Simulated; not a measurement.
# Ga₈CuN₈: single-point calculation (part 1 of 2)

Ga₈CuN₈ (slab, 17 atoms in the cell), computed with DFT PBE+D3(BJ), scalar-relativistic, plane waves, PAW, PAW set soft_1, spin-polarised.

The structure derives from a Materials Project entry. Figures and captions count atoms from 1; the log counts them from 0 in places.

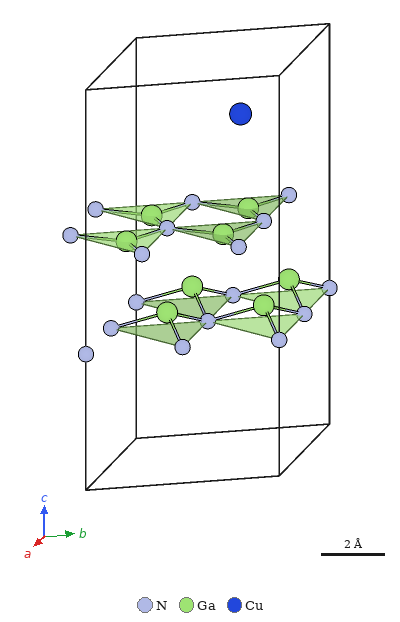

Figure 1. The structure (polyhedral view of the cell of the calculation, with the vacuum cut short, seen slightly off an axis; polyhedra are completed across the faces of the cell). An atom can appear more than once, as a periodic image.

### Key numbers

- outcome: converged
- electrons treated: 163
- free energy: −39959.1842 eV
- work function, top face: 4.41 eV
- work function, bottom face: 7.11 eV
- Fermi energy: −1.183 eV
- gap on the k-point mesh: none (metallic)
- net moment of the cell: 0.85 μB
- integrated absolute moment: 0.95 μB
- work function (upper face): 4.41 eV
- largest force (length of the vector): 2.737 eV/Å
- hardware: 4 threads of Arm Neoverse V1, 24 GiB of memory available, shared host
- wall time: 3.2 min (CPU time 13 min)
- peak memory: 2.6 GiB

### Remarks

Notes on the run: the exchange-correlation potential is rough where the density is thin.

### Input
```yaml
crystal:
  lattice:
    - [6.3894493824, 0.0, 0.0]
    - [-3.1947246912, 5.5334254814, 0.0]
    - [0.0, 0.0, 20.8382304314]
  atoms:
    - { symbol: "N", position: [0.0, 0.0, 0.191954879] }
    - { symbol: "N", position: [0.0, 0.5, 0.191954879] }
    - { symbol: "N", position: [0.5, 0.0, 0.191954879] }
    - { symbol: "N", position: [0.5, 0.5, 0.191954879] }
    - { symbol: Ga, position: [0.1666666667, 0.3333333333, 0.2232493043] }
    - { symbol: Ga, position: [0.1666666667, 0.8333333333, 0.2232493043] }
    - { symbol: Ga, position: [0.6666666667, 0.3333333333, 0.2232493043] }
    - { symbol: Ga, position: [0.6666666667, 0.8333333333, 0.2232493043] }
    - { symbol: "N", position: [0.1666666667, 0.3333333333, 0.3569511555] }
    - { symbol: "N", position: [0.1666666667, 0.8333333333, 0.3569511555] }
    - { symbol: "N", position: [0.6666666667, 0.3333333333, 0.3569511555] }
    - { symbol: "N", position: [0.6666666667, 0.8333333333, 0.3569511555] }
    - { symbol: Ga, position: [0.3333333333, 0.1666666667, 0.3535997815] }
    - { symbol: Ga, position: [0.3333333333, 0.6666666667, 0.3535997815] }
    - { symbol: Ga, position: [0.8333333333, 0.1666666667, 0.3535997815] }
    - { symbol: Ga, position: [0.8333333333, 0.6666666667, 0.3535997815] }
    - { symbol: Cu, position: [0.1666666667, 0.5833333333, 0.4913195708], spin: 1.0 }
basis:
  ecutwfc: 420
kpoints:
  mp_grid: { grid: [6, 6, 1] }
hamiltonian:
  xc: pbe
  pseudopotentials: { kind: paw, paw: { folder: soft_1 } }
  dispersion: d3bj
scf:
  occupations: { method: gaussian, width: 0.05 }
output:
  forces: true
  eigenvalues: true
  populations: true
  write_density: true
  write_potential: true
  elf: true
  volumetric_format: npy
magnetization:
  spin_polarized: true
efield:
  axis: 3
  dipole_correction: true
  ramp_width: 0.04
```

Run as:
```bash
dft run input.yaml --threads 4 --pin off --max-ram 12288MiB --backend cpu --events-out ev --progress --plain --runs-dir out
```

### Log
```
Engine: dft, aarch64-unknown-linux-gnu
Pseudopotentials: kind: paw
Pseudopotential: N, paw, valence charge 5, recommended cutoff 420 eV (normal), [file]
Pseudopotential: Ga, paw, valence charge 13, recommended cutoff 420 eV (normal), [file]
Pseudopotential: Cu, paw, valence charge 19, recommended cutoff 420 eV (normal), [file]
Functional definition: PBE
  parameter kappa = 0.804
  parameter beta = 0.06672455060314922
  exchange = pbe_x(kappa = kappa, mu = beta*pi^2/3)
  correlation = pbe_c(beta = beta)
Crystal: 17 atoms, lattice volume = 736.747 Å³
Basis set: ecut = 420 eV, 14445 PW (Γ), exchange–correlation on 90×90×288 points (8 copies of the dense FFT grid, shifted against one another)
Bands: 99, of which v1, the nominal top of the filled ones, is band 82 counted from 1 (81 counted from 0)
Symmetry: 2 space group operations
k-points: 13 of 36 (time reversal used)
Non-local potential: N, projectors of the file, l = 0: 2, l = 1: 2, l = 2: 1
Non-local potential: Ga, projectors of the file, l = 0: 2, l = 1: 2, l = 2: 3, l = 3: 1
Non-local potential: Cu, projectors of the file, l = 0: 3, l = 1: 2, l = 2: 3, l = 3: 1
PAW form: soft (Blöchl's): semilocal exchange-correlation on the pseudo side does not see the compensation charge
PAW one-centre angular grid: N, 110 points (default); XC on 64 Gauss nodes
PAW one-centre angular grid: Ga, 590 points (default); XC on 64 Gauss nodes
PAW one-centre angular grid: Cu, 590 points (default); XC on 64 Gauss nodes
Initial density: superposition of atomic densities (neutral atoms: chi_scale 0, normalization atom)
Starting moments: Σ|m| = 1 μB on 1 of 17 sites
Initial wavefunctions: pseudopotential atomic-orbital guess
Functional: x = pbe(κ = 0.804, μ = 0.2195149727645171), c = pbe(β = 0.06672455060314922)
SCF iter   1: F=—  HF=-39984.136138 eV  |F-HF|=—  |Δ(HF+E_count)|=         —  Δρ=1.70e-1 (↑5.57e-2 ↓1.70e-1)  dr2=5.48e2  dr2_m=3.24e1  M=4.982 μB ∫|m|=4.996 μB  β_m=1.00  ethr=3.10e-3  p=0.000 e·Å  D=5.51e-6 V/Å  ΔV_dip=-0.00 eV  dr2_dipole=1.06e2  V_vac-E_F(+/−)=5.29/5.29 eV  ⟨swp⟩=7.1  Hψ=10759  notcnv=0  defer=33
efield: sawtooth ramp at fractional position 0.8216 (placed from the atoms, in the widest stretch of the axis that holds none; the zero of the levels goes with the place), width 0.0400; the density the first Hamiltonian is built on has a dipole p = 0.000 e·Å; the dipole correction subtracts the counter field D = 5.51e-6 V/Å, which shifts the + side's vacuum level by -0.00 eV against the − side's; the planar-averaged density in the ramp window peaks in size at 8.3e-6 e/Å³
preconditioner: auto → Resta (q_TF=auto, 2.122 Å⁻¹)  ε∞=2.4  [insulator: Δε(μ)=0.059 eV  Ē_g=14.220 eV  σ=0.050 eV  W_gap=0.55  n_scr=110 (ndim 8)  ℏωp=17.0 eV  f_vac=0.620  D(μ)=6.31/eV (n_scr^D=26)  ε∞_Penn≈2.4  vacuum switching on, ρ_ref=1.5e-2 e/Å³]
spin=Collinear: Resta preconditioning applied to the charge; magnetization (m = ρ↑ − ρ↓) channel mixes plain (no charge-response kernel on spin).
SCF iter   2: F=—  HF=-40228.903399 eV  |F-HF|=—  |Δ(HF+E_count)|=    2.45e2  Δρ=1.76e-1 (↑8.58e-2 ↓1.76e-1)  dr2=5.81e3  dr2_m=5.03e1  M=0.424 μB ∫|m|=0.625 μB  β_m=0.30  ethr=3.10e-3  p=4.531 e·Å  D=1.11e0 V/Å  ΔV_dip=-23.19 eV  dr2_dipole=5.43e3  V_vac-E_F(+/−)=-5.61/17.58 eV  ⟨swp⟩=27.3  Hψ=40163  notcnv=0  defer=272  κ⁻¹=1.0e0(r=1)
preconditioner: auto → LDOS  [metal: Δε(μ)=0.014 eV  Ē_g=11.902 eV  σ=0.050 eV  W_gap=0.16  n_scr=110 (ndim 8)  ℏωp=16.5 eV  f_vac=0.630  D(μ)=6.75/eV (n_scr^D=38)]
spin=Collinear: LDOS preconditioning applied to the charge; magnetization (m = ρ↑ − ρ↓) channel mixes plain (no charge-response kernel on spin).
SCF iter   3: F=—  HF=-39983.621400 eV  |F-HF|=—  |Δ(HF+E_count)|=    2.45e2  Δρ=1.19e-1 (↑1.81e-2 ↓1.19e-1)  dr2=8.20e1  dr2_m=2.24e1  M=0.010 μB ∫|m|=0.185 μB  β_m=0.30  ethr=3.10e-3  p=0.443 e·Å  D=1.09e-1 V/Å  ΔV_dip=-2.27 eV  dr2_dipole=1.72e0  V_vac-E_F(+/−)=6.93/9.16 eV  ⟨swp⟩=15.4  Hψ=19121  notcnv=0  defer=285  κ⁻¹=9.7e-3(r=2)
SCF iter   4: F=—  HF=-39966.133761 eV  |F-HF|=—  |Δ(HF+E_count)|=    1.75e1  Δρ=7.51e-2 (↑1.31e-2 ↓7.51e-2)  dr2=3.47e1  dr2_m=1.06e1  M=0.284 μB ∫|m|=0.309 μB  β_m=0.30  ethr=3.10e-3  p=0.030 e·Å  D=7.48e-3 V/Å  ΔV_dip=-0.16 eV  dr2_dipole=3.64e-1  V_vac-E_F(+/−)=8.90/9.06 eV  ⟨swp⟩=7.3  Hψ=6549  notcnv=0  defer=279  κ⁻¹=2.2e-4(r=3)
SCF iter   5: F=—  HF=-39960.887773 eV  |F-HF|=—  |Δ(HF+E_count)|=    5.25e0  Δρ=3.96e-2 (↑1.98e-2 ↓3.96e-2)  dr2=1.12e1  dr2_m=4.72e0  M=0.991 μB ∫|m|=0.994 μB  β_m=0.30  ethr=3.10e-3  p=-0.237 e·Å  D=-5.81e-2 V/Å  ΔV_dip=1.21 eV  dr2_dipole=1.05e0  V_vac-E_F(+/−)=9.67/8.49 eV  ⟨swp⟩=7.4  Hψ=6805  notcnv=0  defer=281  κ⁻¹=1.4e-5(r=4)
SCF iter   6: F=—  HF=-39959.609642 eV  |F-HF|=—  |Δ(HF+E_count)|=    1.28e0  Δρ=2.45e-2 (↑1.50e-2 ↓2.45e-2)  dr2=1.97e0  dr2_m=2.47e0  M=0.879 μB ∫|m|=0.892 μB  β_m=0.30  ethr=3.10e-3  p=-0.481 e·Å  D=-1.18e-1 V/Å  ΔV_dip=2.46 eV  dr2_dipole=2.47e-1  V_vac-E_F(+/−)=10.26/7.85 eV  ⟨swp⟩=6.5  Hψ=4370  notcnv=0  defer=268  κ⁻¹=1.3e-5(r=5)
SCF iter   7: F=—  HF=-39959.445932 eV  |F-HF|=—  |Δ(HF+E_count)|=   1.64e-1  Δρ=1.58e-2 (↑1.26e-2 ↓1.58e-2)  dr2=8.90e-1  dr2_m=1.28e0  M=0.872 μB ∫|m|=0.889 μB  β_m=1.00  ethr=1.21e-3  p=-0.435 e·Å  D=-1.07e-1 V/Å  ΔV_dip=2.23 eV  dr2_dipole=2.14e-1  V_vac-E_F(+/−)=9.63/7.44 eV  ⟨swp⟩=3.4  Hψ=3440  notcnv=0  defer=266
Mixer restart at iter 7: flushing history
spin-set hold released at iteration 7 (site moments contracting): the magnetisation degrees of freedom join the quasi-Newton model from the next iteration; the mixer history was flushed
SCF iter   8: F=—  HF=-39959.319335 eV  |F-HF|=—  |Δ(HF+E_count)|=   1.27e-1  Δρ=2.69e-3 (↑2.69e-3 ↓2.53e-3)  dr2=4.05e-1  dr2_m=4.15e-3  M=0.857 μB ∫|m|=0.891 μB  β_m=0.33  ethr=5.46e-4  p=-0.163 e·Å  D=-4.01e-2 V/Å  ΔV_dip=0.83 eV  dr2_dipole=1.11e-1  V_vac-E_F(+/−)=8.11/7.31 eV  ⟨swp⟩=4.9  Hψ=5268  notcnv=0  defer=270
density mixer auto → msr1: a metal under ldos (density of states about μ 0.56 of a free-electron gas's, 110 screened modes)
SCF iter   9: F=—  HF=-39959.188568 eV  |F-HF|=—  |Δ(HF+E_count)|=   1.31e-1  Δρ=2.17e-3 (↑2.17e-3 ↓1.79e-3)  dr2=2.09e-1  dr2_m=7.60e-3  M=0.834 μB ∫|m|=0.875 μB  β_m=0.65  ethr=2.49e-4  p=0.090 e·Å  D=2.22e-2 V/Å  ΔV_dip=-0.46 eV  dr2_dipole=2.62e-2  V_vac-E_F(+/−)=6.75/7.23 eV  ⟨swp⟩=5.3  Hψ=3337  notcnv=0  defer=272
SCF iter  10: F=—  HF=-39959.227304 eV  |F-HF|=—  |Δ(HF+E_count)|=   3.87e-2  Δρ=4.17e-3 (↑3.41e-3 ↓4.17e-3)  dr2=2.34e-1  dr2_m=1.41e-3  M=0.830 μB ∫|m|=0.882 μB  β_m=0.48  ethr=1.28e-4  p=0.485 e·Å  D=1.19e-1 V/Å  ΔV_dip=-2.48 eV  dr2_dipole=5.14e-4  V_vac-E_F(+/−)=4.65/7.13 eV  ⟨swp⟩=6.5  Hψ=5404  notcnv=0  defer=273
SCF iter  11: F=—  HF=-39959.183901 eV  |F-HF|=—  |Δ(HF+E_count)|=   4.34e-2  Δρ=6.46e-4 (↑6.08e-4 ↓6.46e-4)  dr2=1.61e-2  dr2_m=9.90e-5  M=0.832 μB ∫|m|=0.886 μB  β_m=0.48  ethr=1.28e-4  p=0.520 e·Å  D=1.28e-1 V/Å  ΔV_dip=-2.66 eV  dr2_dipole=1.76e-3  V_vac-E_F(+/−)=4.45/7.11 eV  ⟨swp⟩=3.3  Hψ=5298  notcnv=0  defer=265
SCF iter  12: F=—  HF=-39959.183645 eV  |F-HF|=—  |Δ(HF+E_count)|=   2.56e-4  Δρ=1.81e-4 (↑1.81e-4 ↓1.68e-4)  dr2=1.05e-3  dr2_m=4.53e-5  M=0.850 μB ∫|m|=0.904 μB  β_m=0.45  ethr=9.88e-6  p=0.526 e·Å  D=1.29e-1 V/Å  ΔV_dip=-2.69 eV  dr2_dipole=3.25e-5  V_vac-E_F(+/−)=4.42/7.11 eV  ⟨swp⟩=2.8  Hψ=2799  notcnv=0  defer=262
SCF iter  13: F=—  HF=-39959.183862 eV  |F-HF|=—  |Δ(HF+E_count)|=   2.17e-4  Δρ=9.33e-5 (↑9.33e-5 ↓8.07e-5)  dr2=3.15e-4  dr2_m=2.68e-5  M=0.855 μB ∫|m|=0.909 μB  β_m=0.60  ethr=6.44e-7  p=0.526 e·Å  D=1.29e-1 V/Å  ΔV_dip=-2.69 eV  dr2_dipole=7.24e-5  V_vac-E_F(+/−)=4.41/7.11 eV  ⟨swp⟩=2.7  Hψ=3157  notcnv=0  defer=263
SCF iter  14: F=—  HF=-39959.184094 eV  |F-HF|=—  |Δ(HF+E_count)|=   2.33e-4  Δρ=5.32e-5 (↑5.32e-5 ↓5.12e-5)  dr2=1.42e-4  dr2_m=9.37e-6  M=0.855 μB ∫|m|=0.909 μB  β_m=0.80  ethr=1.93e-7  p=0.526 e·Å  D=1.29e-1 V/Å  ΔV_dip=-2.69 eV  dr2_dipole=3.68e-5  V_vac-E_F(+/−)=4.41/7.11 eV  ⟨swp⟩=2.6  Hψ=2864  notcnv=0  defer=262
SCF iter  15: F=—  HF=-39959.184227 eV  |F-HF|=—  |Δ(HF+E_count)|=   1.32e-4  Δρ=5.44e-5 (↑5.32e-5 ↓5.44e-5)  dr2=1.25e-4  dr2_m=6.19e-7  M=0.854 μB ∫|m|=0.909 μB  β_m=0.60  ethr=8.69e-8  p=0.526 e·Å  D=1.29e-1 V/Å  ΔV_dip=-2.69 eV  dr2_dipole=3.00e-6  V_vac-E_F(+/−)=4.41/7.11 eV  ⟨swp⟩=2.6  Hψ=4287  notcnv=0  defer=262
SCF iter  16: F=—  HF=-39959.184210 eV  |F-HF|=—  |Δ(HF+E_count)|=   1.72e-5  Δρ=8.60e-6 (↑8.34e-6 ↓8.60e-6)  dr2=1.99e-6  dr2_m=1.88e-7  M=0.853 μB ∫|m|=0.909 μB  β_m=0.62  ethr=7.64e-8  p=0.526 e·Å  D=1.29e-1 V/Å  ΔV_dip=-2.69 eV  dr2_dipole=4.89e-9  V_vac-E_F(+/−)=4.41/7.11 eV  ⟨swp⟩=2.2  Hψ=4333  notcnv=0  defer=262
SCF iter  17: F=—  HF=-39959.184223 eV  |F-HF|=—  |Δ(HF+E_count)|=   1.39e-5  Δρ=5.91e-6 (↑5.91e-6 ↓5.26e-6)  dr2=1.06e-6  dr2_m=7.30e-8  M=0.853 μB ∫|m|=0.908 μB  β_m=0.60  ethr=1.22e-9  p=0.526 e·Å  D=1.29e-1 V/Å  ΔV_dip=-2.69 eV  dr2_dipole=2.44e-7  V_vac-E_F(+/−)=4.41/7.11 eV  ⟨swp⟩=3.0  Hψ=4980  notcnv=0  defer=262
SCF iter  18: F=—  HF=-39959.184224 eV  |F-HF|=—  |Δ(HF+E_count)|=   9.56e-7  Δρ=3.61e-6 (↑3.61e-6 ↓2.12e-6)  dr2=3.24e-7  dr2_m=2.67e-8  M=0.853 μB ∫|m|=0.908 μB  β_m=0.67  ethr=6.52e-10  p=0.526 e·Å  D=1.29e-1 V/Å  ΔV_dip=-2.69 eV  dr2_dipole=1.25e-7  V_vac-E_F(+/−)=4.41/7.11 eV  ⟨swp⟩=2.1  Hψ=3970  notcnv=0  defer=262
SCF iter  19: F=—  HF=-39959.184225 eV  |F-HF|=—  |Δ(HF+E_count)|=   3.62e-7  Δρ=1.69e-6 (↑1.02e-6 ↓1.69e-6)  dr2=9.95e-8  dr2_m=3.91e-9  M=0.853 μB ∫|m|=0.908 μB  β_m=0.63  ethr=6.13e-11  p=0.526 e·Å  D=1.29e-1 V/Å  ΔV_dip=-2.69 eV  dr2_dipole=5.98e-9  V_vac-E_F(+/−)=4.41/7.11 eV  ⟨swp⟩=31.6  Hψ=28312  notcnv=0
SCF iter  20: F=—  HF=-39959.184225 eV  |F-HF|=—  |Δ(HF+E_count)|=   5.88e-8  Δρ=1.35e-6 (↑8.69e-7 ↓1.35e-6)  dr2=4.04e-8  dr2_m=9.87e-10  M=0.853 μB ∫|m|=0.908 μB  β_m=0.56  ethr=6.11e-11  p=0.526 e·Å  D=1.29e-1 V/Å  ΔV_dip=-2.69 eV  dr2_dipole=4.21e-9  V_vac-E_F(+/−)=4.41/7.11 eV  ⟨swp⟩=11.5  Hψ=17120  notcnv=0
SCF iter  21: F=—  HF=-39959.184225 eV  |F-HF|=—  |Δ(HF+E_count)|=   2.65e-9  Δρ=6.70e-7 (↑6.70e-7 ↓5.46e-7)  dr2=7.78e-9  dr2_m=6.13e-10  M=0.853 μB ∫|m|=0.908 μB  β_m=0.54  ethr=2.48e-11  p=0.526 e·Å  D=1.29e-1 V/Å  ΔV_dip=-2.69 eV  dr2_dipole=5.44e-10  V_vac-E_F(+/−)=4.41/7.11 eV  ⟨swp⟩=9.5  Hψ=16023  notcnv=0
SCF iter  22: F=—  HF=-39959.184225 eV  |F-HF|=—  |Δ(HF+E_count)|=   1.07e-8  Δρ=3.71e-7 (↑2.87e-7 ↓3.71e-7)  dr2=2.87e-9  dr2_m=2.49e-10  M=0.853 μB ∫|m|=0.908 μB  β_m=0.52  ethr=4.77e-12  p=0.526 e·Å  D=1.29e-1 V/Å  ΔV_dip=-2.69 eV  dr2_dipole=1.61e-10  V_vac-E_F(+/−)=4.41/7.11 eV  ⟨swp⟩=9.6  Hψ=14270  notcnv=0
SCF iter  23: F=-39959.184225 eV  HF=-39959.184225 eV  |F-HF|=4.08e-9  |Δ(HF+E_count)|=   2.24e-9  Δρ=1.60e-7 (↑1.53e-7 ↓1.60e-7)  dr2=3.37e-10  dr2_m=1.20e-10  M=0.853 μB ∫|m|=0.908 μB  ethr=1.76e-12  p=0.526 e·Å  D=1.29e-1 V/Å  ΔV_dip=-2.69 eV  dr2_dipole=4.36e-12  V_vac-E_F(+/−)=4.41/7.11 eV  ⟨swp⟩=8.0  Hψ=13746  notcnv=0
SCF 1 converged in 23 iterations: F = -39959.184225 eV  dr2 = 3.37e-10
  greatest PAW one-centre occupation: 1.000 electrons in one spin orbital (limit 2), on the Cu atom at site 16 (counted from 0), in its partial waves of l = 0
```

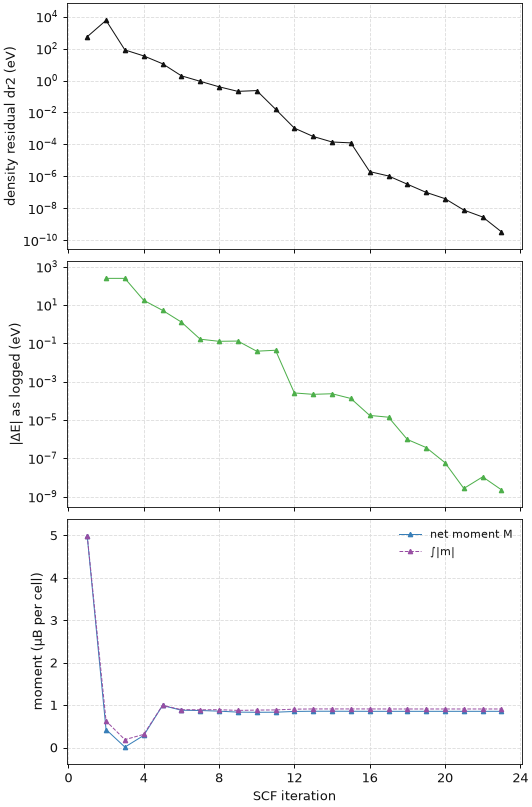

Figure 2. Convergence of the self-consistent field: density residual dr2, size of the energy change and magnetic moment against the SCF iteration. The residual comes down, with one marked jump up, by a factor of about 10, at step 2. The net moment goes from 5.0 to 0.9 μB per cell, with excursions between 0.0 and 5.0 on the way.

```
WARN: The output density's exchange-correlation potential varies sharply where the density is thin. Do not read a vacuum level from v_tot or v_xc, or from such a field of the output density. On a cell that repeats whose density bears no net charge and no dipole along the vacuum's axis use v_es (v_loc + v_h of the components); under efield.dipole_correction with no amplitude use v_es + v_field, which holds any external_charges[].barrier, or the levels of the report's work_function block, which leave it out; under a non-zero efield.amplitude the vacuum is tilted and has no level; on a cell that repeats and bears such a dipole with no correction it is tilted too, and efield.dipole_correction with no amplitude gives each side of its ramp a level where efield: is served; in a cell that repeats whose density bears a net charge (total_charge, or a fill off its count) it is curved and has none; of a slab under crystal.periodic whose density bears no net charge use v_es, which has a level on each side, short of where the two are joined; of another it falls or rises all the way out and has none; of a slab beside external_charges read slab_vacuum_level instead, which it has where they leave it neutral. The grid or the basis barely resolves most such structure, and the values can differ between equally converged runs; as a rule a tighter scf.convergence.dr2_threshold does not remove it. Where the density itself ripples (under the LDA too) a higher basis.ecutwfc lessens it. The files hold the spikes' plane waves up to the density's cutoff. Files: v_tot_of_output_density and the like, and their columns of v_z.tsv (output.write_potential); v_xc_of_output_density and the like, and their columns of v_comp_z.tsv (output.write_potential_components). Measured: with its Gaussian average of σ = 0.25 Å subtracted twice, the exchange-correlation potential is over 0.1 eV at 5056 of the grid points where the equally averaged density (valence and model cores) is under 1e-3 e/Å³, and 1.29 eV at the most among them, at an averaged density of 5.2e-4 e/Å³. The input density's (outcome.potential() and, of a run that writes arrays, v_tot and v_xc) is over 0.1 eV, so measured, at 4529 points of its own thin density, 1.29 eV at the most. See output.write_potential in the manual, Limitations
SCF converged after 23 iterations
Magnetization: 0.8533 μB (81.9266 up, 81.0734 down)
Absolute magnetization: 0.9539 μB (∫|ρ↑−ρ↓|, with the PAW one-centre terms)
Spin contamination: 0.0216 ħ² per cell (⟨S²⟩ above its minimum at these occupations)
Per-site moments (μB) at R_I (Å): [(0.011087489491357579, 0.8069990527292843), (0.01674844921591417, 0.8069990527292845), (0.006322734860898239, 0.8069990527292843), (0.006322734860898262, 0.8069990527292843), (0.00021793563343080056, 0.8069990527292843), (0.00021793563343070328, 0.8069990527292843), (6.849619327083475e-5, 0.8069990527292845), (0.00014246949304746643, 0.8069990527292843), (0.031839988620289576, 0.7613911749902679), (0.031839988620289396, 0.7613911749902676), (0.0029900707935736873, 0.7613911749902679), (0.0069585349465118955, 0.7613911749902676), (0.0006079015467778021, 0.7613911749902679), (0.0003733979863293908, 0.7613911749902676), (-0.00011737220132474605, 0.7613911749902679), (-0.00011737220132463124, 0.7613911749902676), (0.32552383396238854, 1.243431618575582)]
Free energy (F): -39959.184225 eV
Harris-Foulkes:  -39959.184225 eV  (|F-HF|=4.08e-9)
Internal energy: -39959.179573 eV  (E = F + TS)
E sigma→0 (E₀):  -39959.181899 eV
Entropy (-TS):   -0.004652 eV (-0.274 meV/atom)
Fermi energy:    -1.182886 eV
Dipole field:    D = 0.129181 V/Å  (p = 0.525964 e·Å, saw-weighted, corrected)
```
